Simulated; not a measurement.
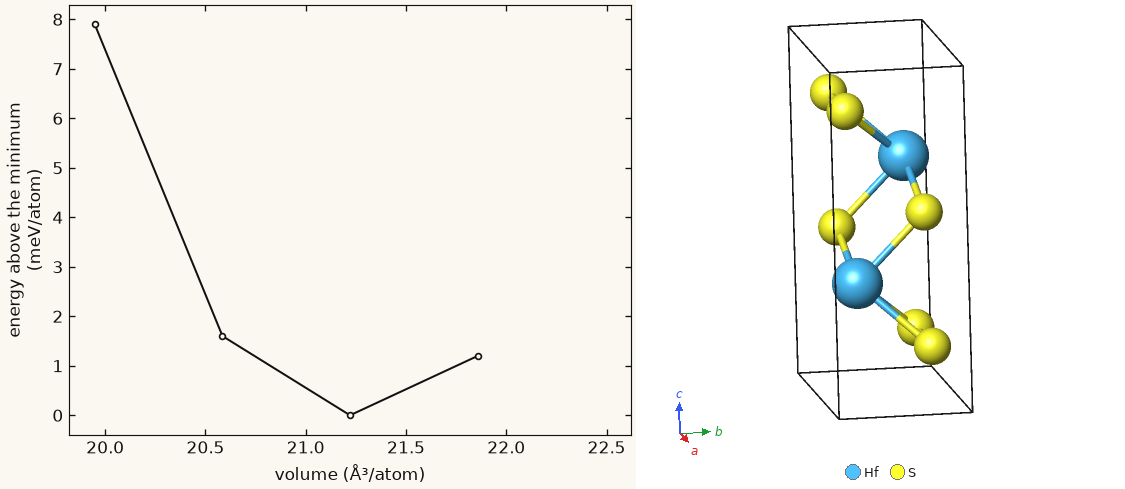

The figure shows the energy above the minimum against volume for HfS₃, space group P2_1/m (No. 11). The conventional cell is drawn beside the plot.

Cell as given: a = 5.143 Å, b = 3.609 Å, c = 9.226 Å, α = 90.00°, β = 97.45°, γ = 90.00°; 8 atoms.

Method: third-order Birch-Murnaghan fit to density functional energies at scaled volumes of the given relaxed cell, shape and atoms relaxed at each volume (as far as symmetry leaves them free); energies count from the fitted minimum; plane waves with PAW datasets, Γ-centred k mesh. Level: r2SCAN, no spin polarisation.

```csv
setting,value
wave cutoff,500 eV
k mesh,6×8×4
occupations,Gaussian
smearing width,0.02 eV
```

The point at volume 22.495 Å³/atom is left out of the plot. What does the calculation give there?

```json
{"volume (Å³/atom)": "22.495", "energy above the minimum (meV/atom)": "3.6"}
```

Keep in mind: pressure derivative unusual.

Wall-clock times with 8 atoms in the input, where recorded: r2SCAN cell relaxation, 2.8 min; r2SCAN fixed-volume relaxation (2 runs), 2.7 to 3 min each. They ran on 2 threads of Arm Neoverse V2. Each time covers all that its run computed. The hosts were shared, so the times are rough. The program was a development build.
